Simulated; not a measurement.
## A point defect in KMgF3: an electron-density study

Supercell: a = 7.97 Å, b = 7.97 Å, c = 7.97 Å, α = 90.00°, β = 90.00°, γ = 90.00°.

All numbers below come from an electronic-structure code, DFT PBE, scalar-relativistic, plane waves, PAW.

Core electrons are frozen (PAW), so the maps are meaningful between the atoms, not at the nuclei.

### 1. The defect

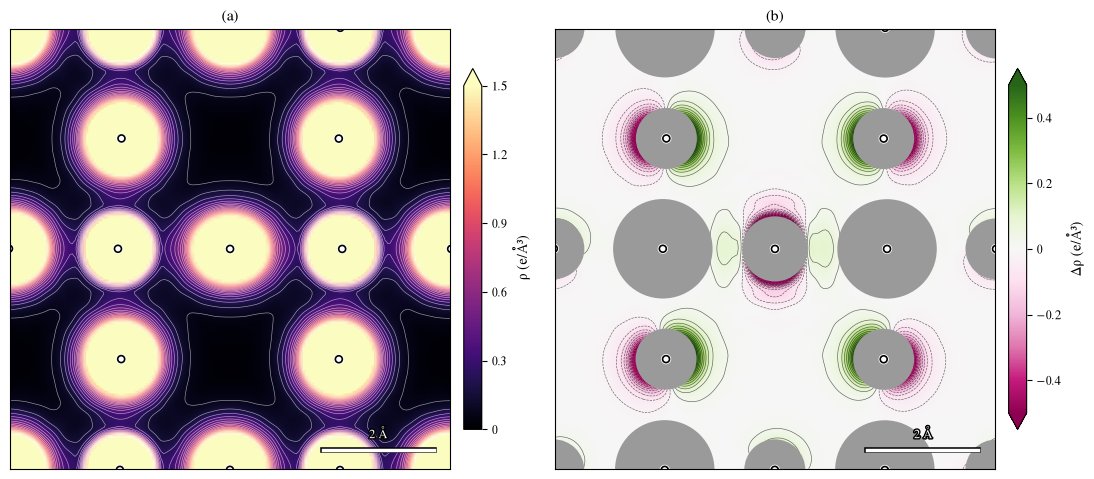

A point defect in KMgF3, in a 40-site supercell (relaxed): (a) valence pseudo-density and (b) its difference from the perfect crystal, on a plane through the defect site (centre) and two of its neighbours; periodic copies of the defect may show near the edges. Circles mark nuclei; grey discs cover the cores in (b).

Host space group Pm-3m; k mesh 2×2×2, Gaussian smearing of 0.05 eV; spin-polarised. Periodic copies of the defect are only 8.0 Å apart, so its states may overlap. The defect started at one place with small seeded moments; other sites and spin states weren't tried.

Question: Which defect is it: a magnesium vacancy, O on a fluorine site or a fluorine vacancy?

Answer: O on a fluorine site: the site holds an atom whose density differs from that of its host twins. Counted by group (filled d shells left out), the cell holds 1 valence electron fewer than the perfect one.

### 2. Spin

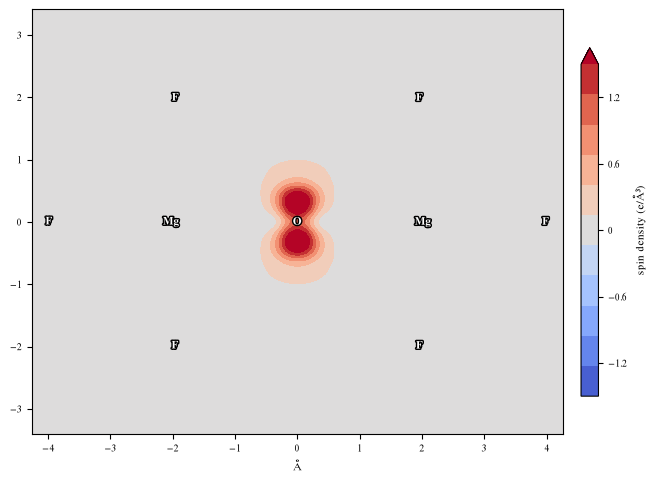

O on a fluorine site in KMgF3 (40-site supercell, relaxed). Spin density (up less down): a map on a plane through the defect site (centre) and two of its neighbours; periodic copies of the defect may show near the edges.

Question: How large is the moment, and where does it sit?

Answer: The supercell carries 1.0 μB. The unpaired spin is localised: over 95 % of it stands above the even share that like atoms far from the site hold, and over 95 % lies on the 15 atoms within 2.9 Å of the site, out of 40. The largest shares are on the O atom at the site (90 %). Shares are sums over atomic cells sized by the Bader volumes, so neighbours' cells catch the tails of the central atom's orbitals, and their own moments can be near zero or opposite.

### 3. States near the Fermi level

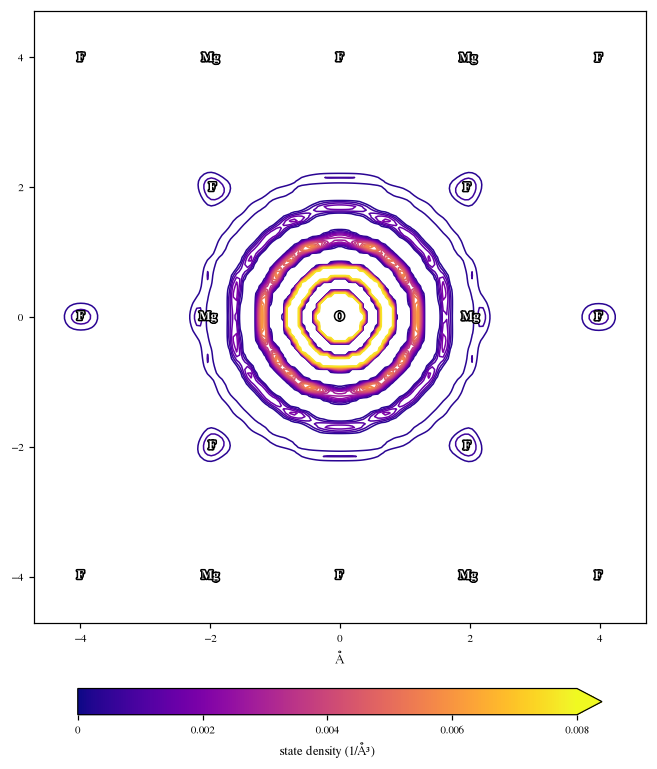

O on a fluorine site in KMgF3 (40-site supercell, relaxed). Density of the Kohn–Sham states between −0.45 and −0.35 eV from the Fermi level (set midway between the highest filled and lowest empty level), scaled to one electron: a map on a plane through the defect site (centre) and two of its neighbours; periodic copies of the defect may show near the edges.

Question: Is this a localised defect state, and where does it sit?

Answer: The state is localised: over 95 % of it stands above the even share that like atoms far from the site hold, and over 95 % lies on the 15 atoms within 2.9 Å of the site, out of 40. The largest shares are on the O atom at the site (85 %). Shares are sums over atomic cells sized by the Bader volumes. Projected on a minimal set of atomic orbitals, a measure other than the cells, its character is O 2p (90 %) and F 2p (10 %). The window holds 1 spin-orbital, filled, all of one spin. The perfect supercell's gap on this k mesh is 7.3 eV (semilocal functionals narrow gaps, and a coarse mesh can miss the band edges).

### 4. Another window

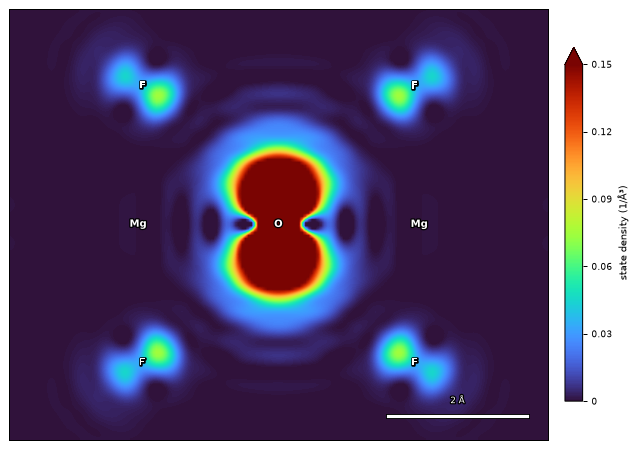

O on a fluorine site in KMgF3 (40-site supercell, relaxed). Density of the Kohn–Sham states between +0.35 and +0.44 eV from the Fermi level (set midway between the highest filled and lowest empty level), scaled to one electron: a map on a plane through the defect site (centre) and two of its neighbours; periodic copies of the defect may show near the edges.

Question: Is this a localised defect state, and where does it sit?

Answer: The state is localised: over 95 % of it stands above the even share that like atoms far from the site hold, and over 95 % lies on the 15 atoms within 2.9 Å of the site, out of 40. The largest shares are on the O atom at the site (85 %).
Shares are sums over atomic cells sized by the Bader volumes.
Projected on a minimal set of atomic orbitals, a measure other than the cells, its character is O 2p (90 %).
The window holds 1 spin-orbital, empty, all of one spin.
The perfect supercell's gap on this k mesh is 7.3 eV (semilocal functionals narrow gaps, and a coarse mesh can miss the band edges).

### 5. Changing the charge

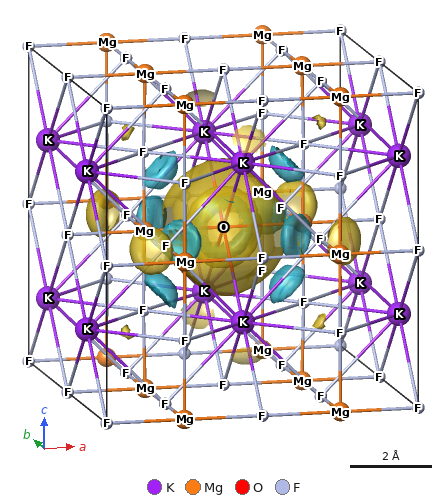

*O on a fluorine site in KMgF3 (40-site supercell, charge −1 at the neutral defect's positions). Change of density from the neutral defect, for each electron added, positive where density is gained: yellow surfaces at +0.01 and cyan ones at −0.01 1/Å³, in the supercell (defect at the centre) seen slightly off an axis (the regions close to the nuclei are left out). Cores are masked to 1.0 Å (K), 0.9 Å (Mg), 0.6 Å (O) and 0.6 Å (F).*

Host space group Pm-3m; k mesh 2×2×2, Gaussian smearing of 0.05 eV; spin-polarised; the charge is compensated by a uniform background, with no correction for the cell's size. Periodic copies of the defect are only 8.0 Å apart, so its states may overlap. The defect started at one place with small seeded moments; other sites and spin states weren't tried.

Question: Where does the charge come from or go?

Answer: The map is the change of the whole density, so it holds the host's screening as well as the carrier: about 70 % of it stands above the even share that like atoms far from the site hold, and about 80 % lies on the 15 atoms within 2.9 Å of the site, out of 40. The largest shares are on the O atom at the site (55 %). Shares are sums over atomic cells sized by the Bader volumes. The moment goes from 1.0 to 0.0 μB. The moment changes by about one μB, so the electron added is of one spin; this alone doesn't say whether it belongs to the defect or to a host band.

Cost: 5 timed runs behind this (inputs of 40 atoms) took 5.4 s to 2.5 min of wall time each (median 1.7 min), on 4 threads of Arm Neoverse V2. Launch command: `dft run input.yaml --threads 4 --pin off --max-ram 10240MiB --backend cpu --events-out ev --progress --plain --runs-dir out`. The machines were shared with other jobs. The program was a development build.
